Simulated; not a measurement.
# Band-structure calculation, with input and output: ZrBrN

System: ZrBrN (R-3m, 6 atoms in the cell).
Method: DFT, r2SCAN+rVV10, plane waves, PAW, no spin polarisation.

The structure derives from a Materials Project entry. The geometry comes from this level: r2scan-rvv10. Figures and captions count atoms from 1; the log counts them from 0 in places.

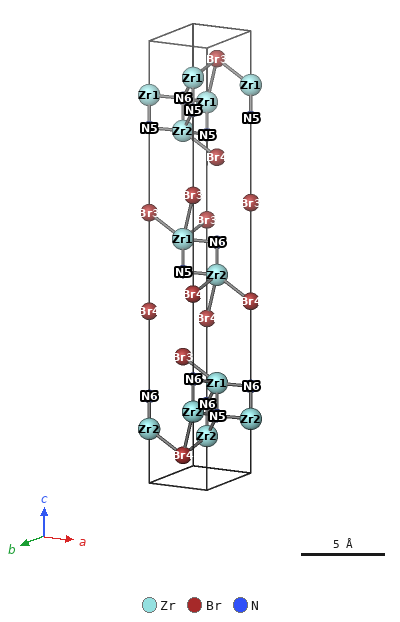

**Figure 1.** The structure (ball-and-stick view of the cell 3 times as large as that of the calculation, set on its symmetry axes, seen at an oblique angle; atoms are numbered from 1 in the order of the input). Near neighbours in the crystal (not all of them lie inside the picture): Zr has 3 Br at 2.89 Å and 4 N at 2.15 to 2.16 Å; Br has 3 Zr at 2.89 Å; N has 4 Zr at 2.15 to 2.16 Å.

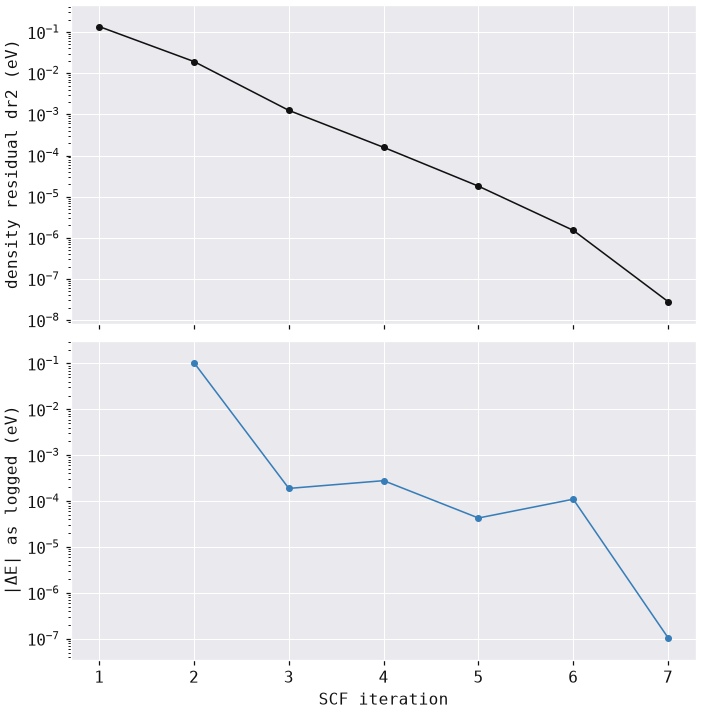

**Figure 2.** Convergence of the self-consistent field: density residual dr2 and size of the energy change against the SCF iteration. The residual falls at every step.

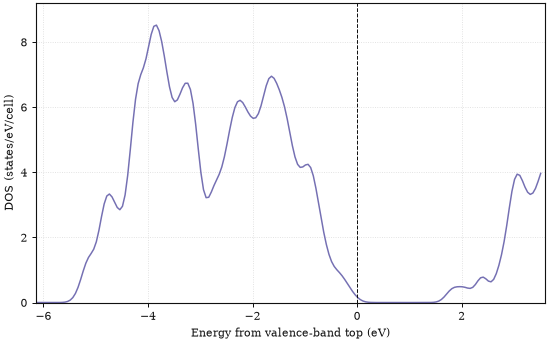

**Figure 3.** Density of states (the curve is built from the levels of the k mesh with Gaussians 0.3 eV wide, which also blur the band edges), with energies from the valence-band top. There is a gap of 1.81 eV on the k-point mesh. Small ripples come from the finite k-point mesh.

The input that produced these results follows, with the program's output.

### Input
```yaml
crystal:
  lattice:
    - [1.8208368771, 1.0512606611, 9.785945202]
    - [-1.8208368771, 1.0512606611, 9.785945202]
    - [0.0, -2.1025213223, 9.785945202]
  atoms:
    - { symbol: Zr, position: [0.8775842135, 0.8775842135, 0.8775842135] }
    - { symbol: Zr, position: [0.1224157865, 0.1224157865, 0.1224157865] }
    - { symbol: Br, position: [0.6115544193, 0.6115544193, 0.6115544193] }
    - { symbol: Br, position: [0.3884455807, 0.3884455807, 0.3884455807] }
    - { symbol: "N", position: [0.8039448282, 0.8039448282, 0.8039448282] }
    - { symbol: "N", position: [0.1960551718, 0.1960551718, 0.1960551718] }
kpoints:
  mp_grid: { grid: [10, 10, 10] }
  band_path:
    path:
      - [0.0, 0.0, 0.0]
      - [0.5, 0.5, 0.5]
      - [0.8256398324, 0.1743601676, 0.5]
      - [0.5, -0.1743601676, 0.1743601676]
      - [0.5, 0.0, 0.0]
      - [0.3371800838, -0.3371800838, 0.0]
      - [0.6628199162, 0.0, 0.3371800838]
      - [0.5, 0.0, 0.5]
    npoints: 1
hamiltonian:
  xc: r2scan
  dispersion: rvv10
scf:
  occupations: { method: fermi_dirac, width: 0.03 }
  n_extra_bands: 5
output:
  forces: true
  stress: true
  eigenvalues: true
```

Run as:
```bash
dft run input.yaml --threads 2 --pin off --max-ram 2211MiB --backend cpu --events-out ev --progress --plain --runs-dir out
```

### What the program printed
```
basis.fft_grid_basis auto: the FFT boxes are laid along the combinations [[1, 0, -1], [0, 1, -1], [0, 0, 1]] of the cell's own vectors, 3.642, 3.642 and 10.009 Å long. The dense box has 30×30×90 points. Along the cell's own vectors, as sized, it would have 90×90×90, 9.00 times as many. Of the 12 symmetry operations that the crystal satisfies within crystal.symmetry.tolerance (time reversal apart; of a slab, those that keep its plane) the dense box along the cell's own vectors carries 12, and the one as laid loses 8 of those. basis.fft_grid_basis: typed keeps the cell's own vectors: state it where this run's energies or levels are differenced outside the engine with another run's, or held beside a run that keeps those vectors.
scf.n_extra_bands = 5 over 24 filled bands (N_el = 48.0): the run solves 29 bands
Engine: dft, x86_64-unknown-linux-gnu
Pseudopotentials: kind: paw
Pseudopotential: Zr, paw, valence charge 12, recommended cutoff 500 eV (meta_gga), Zr.paw
Pseudopotential: Br, paw, valence charge 7, recommended cutoff 500 eV (meta_gga), Br.paw
Pseudopotential: N, paw, valence charge 5, recommended cutoff 500 eV (meta_gga), N.paw
Functional definition: r2SCAN+rVV10
  parameter k0 = 0.174
  parameter k1 = 0.065
  parameter a1 = 4.9479
  exchange = r2scan_x(k0 = k0, k1 = k1, a1 = a1)
  correlation = r2scan_c + rvv10(11.95, 0.0093)
Crystal: 6 atoms, lattice volume = 112.392 Å³
Basis set: ecut = 500 eV, 2897 PW (Γ), FFT grids on a1−a3, a2−a3, a3, exchange–correlation on 120×120×360 points (64 copies of the dense FFT grid, shifted against one another)
Bands: 29, of which v1, the nominal top of the filled ones, is band 24 counted from 1 (23 counted from 0)
Symmetry: 12 space group operations
Space group: R-3m (ITA 166), of the structure as read, at distance tolerance 4.8e-5 Å
k-points: 116 of 1000
Non-local potential: Zr, projectors of the file, l = 0: 3, l = 1: 2, l = 2: 2, l = 3: 2
Non-local potential: Br, projectors of the file, l = 0: 2, l = 1: 2, l = 2: 2
Non-local potential: N, projectors of the file, l = 0: 2, l = 1: 2, l = 2: 1
PAW form: soft (Blöchl's): semilocal exchange-correlation on the pseudo side does not see the compensation charge
rVV10 density: all electrons in the spheres
PAW frozen core: Zr, regenerated for the run's functional (the file was generated under x = pbe(κ = 0.804, μ = 0.2195149727645171), c = pbe(β = 0.06672455060314922))
PAW frozen core: Br, regenerated for the run's functional (the file was generated under x = pbe(κ = 0.804, μ = 0.2195149727645171), c = pbe(β = 0.06672455060314922))
PAW frozen core: N, regenerated for the run's functional (the file was generated under x = pbe(κ = 0.804, μ = 0.2195149727645171), c = pbe(β = 0.06672455060314922))
PAW one-centre angular grid: Zr, 590 points (default); XC on 160 Gauss nodes
PAW one-centre angular grid: Br, 302 points (default); XC on 160 Gauss nodes
PAW one-centre angular grid: N, 302 points (default); XC on 160 Gauss nodes
Initial density: superposition of atomic densities (neutral atoms: chi_scale 0, normalization atom), corrected by the library's trained network
Initial wavefunctions: pseudopotential atomic-orbital guess
Functional: x = r2scan, c = r2scan + rvv10(b = 11.95, C = 0.0093); τ floored in thin density (d = 2e-4 eV/Å³)
SCF iter   1: F=—  HF=-14750.727314 eV  |F-HF|=—  |Δ(HF+E_count)|=         —  Δρ=8.20e-3  dr2=1.36e-1  dr2_τ=2.75e-1  ethr=1.77e-3  ⟨swp⟩=6.6  Hψ=15939  notcnv=0
preconditioner: auto → Resta (q_TF=auto, 2.368 Å⁻¹)  ε∞=5.1  [insulator: Δε(μ)=1.953 eV  Ē_g=9.756 eV  σ=0.030 eV  W_gap=1.00  n_scr=30 (ndim 8)  ℏωp=19.8 eV  f_vac=0.033  D(μ)=0.00/eV (n_scr^D=0)  ε∞_Penn≈5.1]
SCF iter   2: F=—  HF=-14750.831644 eV  |F-HF|=—  |Δ(HF+E_count)|=   1.04e-1  Δρ=4.24e-3  dr2=1.92e-2  dr2_τ=2.62e-3  ethr=2.83e-4  ⟨swp⟩=2.1  Hψ=6431  notcnv=0  defer=116
SCF iter   3: F=—  HF=-14750.831455 eV  |F-HF|=—  |Δ(HF+E_count)|=   1.89e-4  Δρ=1.28e-3  dr2=1.25e-3  dr2_τ=3.11e-4  ethr=4.01e-5  ⟨swp⟩=2.8  Hψ=6270  notcnv=0  defer=116
SCF iter   4: F=—  HF=-14750.831734 eV  |F-HF|=—  |Δ(HF+E_count)|=   2.79e-4  Δρ=4.42e-4  dr2=1.58e-4  dr2_τ=2.28e-5  ethr=2.61e-6  ⟨swp⟩=2.1  Hψ=5104  notcnv=0  defer=116
SCF iter   5: F=—  HF=-14750.831777 eV  |F-HF|=—  |Δ(HF+E_count)|=   4.28e-5  Δρ=1.14e-4  dr2=1.80e-5  dr2_τ=1.65e-6  ethr=3.28e-7  ⟨swp⟩=2.4  Hψ=5359  notcnv=0  defer=116
SCF iter   6: F=—  HF=-14750.831886 eV  |F-HF|=—  |Δ(HF+E_count)|=   1.10e-4  Δρ=3.42e-5  dr2=1.52e-6  dr2_τ=1.05e-7  ethr=3.75e-8  ⟨swp⟩=2.1  Hψ=5011  notcnv=0  defer=116
SCF iter   7: F=-14750.831886 eV  HF=-14750.831886 eV  |F-HF|=1.05e-8  |Δ(HF+E_count)|=   1.05e-7  Δρ=4.77e-6  dr2=2.82e-8  dr2_τ=2.11e-9  ethr=2.08e-10  ⟨swp⟩=10.1  Hψ=17997  notcnv=0
SCF 1 converged in 7 iterations: F = -14750.831886 eV  dr2 = 2.82e-8
  greatest PAW one-centre occupation: 0.988 electrons in one spin orbital (limit 2), on the Zr atom at site 1 (counted from 0), in its partial waves of l = 0
NSCF: frozen V_eff on 8 k-points
SCF converged after 7 iterations
Free energy (F): -14750.831886 eV
Harris-Foulkes:  -14750.831886 eV  (|F-HF|=1.05e-8)
Internal energy: -14750.831886 eV  (E = F + TS)
E sigma→0 (E₀):  -14750.831886 eV
Fermi energy:    9.118166 eV
--- Per-component energies (eV) ---
  E_band       = -314.699643
  E_kinetic    = 1199.524078
  E_local      = -4134.658232  (includes V_loc(G=0)·N_el)
  E_nonlocal   = 383.704894
  E_hartree    = 1617.535661
  E_xc         = -930.743737
  E_vxc        = -824.993270  (∫ρ·V_xc dr)
  E_paw        = -10737.712802  (= ΣΔE_a)
  E_vpaw       = -219.028020  (= ΣTr[D̂ρ^β])
  E_aug_tail   = 0.000037  (compensation charges beyond the density's cutoff)
  E_vtau       = 45.674524  (kinetic-family band-sum trace: ∫τ·v_τ [+ j·A + Jᵃ·Aᵃ] dr)
  E_ewald      = -2147.776787
  E_core_change = -0.705000  (= ΣΔE_core)
  E_smearing   = -0.000000  (= −TS)
  E_closure    = 0.000000  (closes the sum)
  Σ components = -14750.831886   (vs F -14750.831886, Δ=0.00e0)
--- Forces (eV/Å), atoms counted from 1 ---
  atom   1  Zr     0.00000000     0.00000000    -0.00670637
  atom   2  Zr     0.00000000    -0.00000000     0.00670637
  atom   3  Br     0.00000000    -0.00000000     0.00241253
  atom   4  Br     0.00000000     0.00000000    -0.00241253
  atom   5  N      0.00000000     0.00000000    -0.00155525
  atom   6  N      0.00000000    -0.00000000     0.00155525
  max |Σ_I F_I| component: 4.63e-18 eV/Å
--- Stress (GPa, compression-positive) ---
       -0.045321       0.000000       0.000000
        0.000000      -0.045321      -0.000000
        0.000000      -0.000000      -0.035299
  P = ⅓ Tr σ = -0.0420 GPa (-0.420 kbar)
--- Band table (eV; the first three rows and the last of 116) ---
  k-point 0: bands = ["-41.8368", "-41.7797", "-19.4922", "-19.0979", "-19.0979", "-19.0256", "-19.0117", "-19.0117", "-7.3099", "-6.9336", "-5.8570", "-5.5222", "3.8676", "3.9875", "3.9875", "4.5892", "4.5892", "5.1165", "5.2995", "7.3552", "7.3552", "7.3774", "7.3774", "8.2565", "11.1102", "11.1102", "11.7587", "12.1803", "12.1803"]
  k-point 1: bands = ["-41.8330", "-41.7784", "-19.4872", "-19.1554", "-19.1080", "-19.0428", "-19.0172", "-19.0111", "-7.2231", "-6.8753", "-5.8205", "-5.4852", "3.8372", "3.8651", "4.0698", "4.4469", "4.7538", "5.2521", "5.5418", "6.8499", "7.0666", "7.1530", "7.3522", "8.1468", "11.1913", "11.2640", "11.7498", "12.2488", "12.5985"]
  k-point 2: bands = ["-41.8229", "-41.7754", "-19.4820", "-19.2736", "-19.1337", "-19.1118", "-19.0323", "-19.0065", "-7.0006", "-6.7271", "-5.7199", "-5.3867", "3.6653", "3.8184", "4.2962", "4.3588", "5.2010", "5.2075", "5.8635", "6.0403", "6.5209", "6.8129", "7.1636", "7.7876", "11.3599", "11.4977", "12.0319", "12.4086", "13.2995"]
  k-point 115: bands = ["-41.8368", "-41.7797", "-19.4921", "-19.0979", "-19.0979", "-19.0257", "-19.0116", "-19.0116", "-7.1795", "-7.1051", "-5.7894", "-5.5442", "3.9896", "3.9896", "4.1626", "4.1910", "4.5861", "4.5861", "6.2430", "7.2723", "7.2723", "7.4683", "7.4683", "7.8668", "11.1135", "11.1135", "11.7823", "12.1455", "12.1455"]
```

### File bands.tsv
```
# k_distance	band_0	band_1	band_2	band_3	band_4	band_5	band_6	band_7	band_8	band_9	band_10	band_11	band_12	band_13	band_14	band_15	band_16	band_17	band_18	band_19	band_20	band_21	band_22	band_23	band_24	band_25	band_26	band_27	band_28
# fermi_ev = 9.118166
# lock_threshold_ev = 1e-6
# [0, 0, 0] at k_distance = 0.000000
# [0.5, 0.5, 0.5] at k_distance = 0.321031
# [0.8256398324, 0.1743601676, 0.5] at k_distance = 1.444721
# [0.5, -0.1743601676, 0.1743601676] at k_distance = 1.663625
# [0.5, 0, 0] at k_distance = 2.265292
# [0.3371800838, -0.3371800838, 0] at k_distance = 2.856920
# [0.6628199162, 0, 0.3371800838] at k_distance = 3.072172
# [0.5, 0, 0.5] at k_distance = 3.634017
# levels_relative_to = fermi_ev
# free_energy_ev = -14750.831886
# largest_residual_norms_ev = 1.365e-3 1.303e-3 4.916e-4 4.896e-4 6.234e-4 4.757e-4 5.308e-4 5.381e-4 2.235e-3 1.971e-3 1.225e-3 1.342e-3 6.738e-4 1.315e-3 9.673e-4 1.562e-3 5.770e-4 1.170e-3 1.646e-3 1.466e-3 9.735e-4 1.181e-3 1.178e-3 1.468e-3 1.262e-3 1.648e-3 8.202e-4 1.143e-3 2.816e-3
0.000000	-50.954923	-50.897839	-28.610358	-28.216051	-28.216051	-28.143813	-28.129819	-28.129819	-16.428019	-16.051723	-14.975188	-14.640339	-5.250537	-5.130648	-5.130648	-4.528976	-4.528976	-4.001659	-3.818670	-1.763011	-1.763011	-1.740746	-1.740746	-0.861666	1.992048	1.992048	2.640509	3.062102	3.062102
0.321031	-50.954916	-50.897840	-28.610298	-28.216062	-28.216062	-28.143836	-28.129800	-28.129800	-16.297647	-16.223302	-14.907594	-14.662410	-5.128616	-5.128616	-4.955574	-4.927169	-4.532049	-4.532049	-2.875129	-1.845888	-1.845888	-1.649820	-1.649820	-1.251328	1.995305	1.995305	2.664086	3.027321	3.027321
1.444721	-50.897547	-50.895931	-28.629542	-28.626894	-28.452002	-28.303721	-28.201592	-28.194836	-15.462977	-15.459788	-14.284975	-14.267111	-5.322772	-5.229005	-4.794087	-4.408614	-4.327604	-3.917986	-3.852128	-3.399148	-3.277845	-2.626020	-2.566544	-1.473755	0.874262	2.032441	3.681931	3.691307	4.337866
1.663625	-50.897547	-50.895931	-28.629542	-28.626894	-28.452002	-28.303721	-28.201592	-28.194836	-15.462977	-15.459788	-14.284975	-14.267111	-5.322772	-5.229005	-4.794087	-4.408614	-4.327604	-3.917986	-3.852128	-3.399148	-3.277845	-2.626020	-2.566544	-1.473755	0.874262	2.032441	3.681931	3.691307	4.337866
2.265292	-50.909478	-50.890550	-28.673334	-28.671397	-28.316374	-28.263617	-28.191736	-28.178889	-15.564623	-15.531393	-14.453034	-14.265799	-6.144328	-5.247349	-4.640571	-4.277935	-4.198758	-3.985304	-3.934836	-2.933636	-2.661280	-2.225807	-2.088127	-1.877379	2.437003	2.636132	3.043918	3.684171	3.816512
2.856920	-50.897119	-50.896326	-28.628674	-28.627537	-28.452523	-28.304064	-28.199844	-28.196574	-15.461079	-15.460846	-14.279960	-14.271219	-5.309913	-5.241793	-4.793724	-4.432641	-4.308272	-3.885540	-3.859019	-3.402495	-3.302445	-2.601634	-2.589043	-1.472637	0.868755	2.031926	3.671765	3.703415	4.335293
3.072172	-50.897119	-50.896326	-28.628674	-28.627537	-28.452523	-28.304064	-28.199844	-28.196574	-15.461079	-15.460846	-14.279960	-14.271219	-5.309913	-5.241793	-4.793724	-4.432641	-4.308272	-3.885540	-3.859019	-3.402495	-3.302445	-2.601634	-2.589043	-1.472637	0.868755	2.031926	3.671765	3.703415	4.335293
3.634017	-50.909475	-50.890550	-28.673311	-28.671399	-28.316379	-28.263609	-28.191730	-28.178893	-15.589846	-15.503604	-14.456377	-14.265353	-6.148487	-5.058534	-4.926108	-4.553296	-4.205098	-3.863385	-3.368271	-2.832367	-2.759878	-2.449421	-2.086447	-2.050538	2.406350	2.610362	2.974946	3.777980	3.960519
```

### Key numbers

- outcome: converged
- space group (tolerance 0.01 Å): R-3m (166)
- electrons treated: 48
- free energy: −14750.8319 eV
- Fermi energy: 9.118 eV
- gap on the k-point mesh: 1.81 eV
- pressure: −0.04 GPa
- largest force (length of the vector): 0.007 eV/Å
- hardware: 2 threads of Intel Xeon @ 2.50GHz (Skylake/Cascade Lake), 189 GiB of memory available, shared host
- wall time: 73 s (CPU time 2.1 min)
- peak memory: 0.99 GiB
